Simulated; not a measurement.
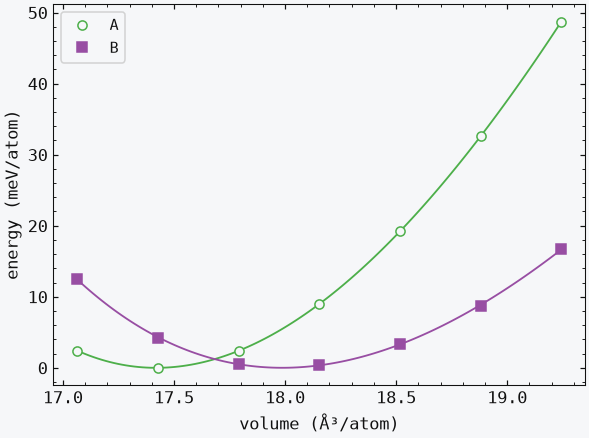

The figure compares two calculations of the energy against volume, each curve from its own zero. The first is for Ag, space group Im-3m (No. 229).

The cell holds 1 atom.

Method: plane-wave DFT, no spin polarisation; energies at scaled volumes of the given cell, shape and fractions fixed, counted from the fit's minimum, third-order Birch-Murnaghan fit. Level: HSE06.

k mesh 6×6×6; occupations Fermi–Dirac; smearing width 0.05 eV; potentials built-in PAW; wave cutoff 420 eV; density cutoff 1680 eV.

In the second, the level changes from HSE06 to r2SCAN. The second calculation uses wave cutoff 500.0 eV and k mesh 11×11×11.

Question: Which of A and B is the second calculation, and what did the change do?

Answer: A. The equilibrium volume falls from 17.99 to 17.42 Å³/atom (−3.2 %) and the bulk modulus rises from 73.0 to 102.0 GPa (+40 %).

For HSE06, limits of the calculation: coarse k mesh.

V0 and the bulk modulus come from third-order Birch–Murnaghan fits.

Cost: 16 timed runs behind this needed 2.6 to 66 s of wall time each (median 8.8 s), on 2 threads of AMD EPYC 7R13 (Zen 3) or Intel Xeon at 2.5 GHz (Skylake/Cascade Lake), plus one NVIDIA H100 GPU for 7 of the runs. The hosts were shared, so the times are rough. The program was a development build.
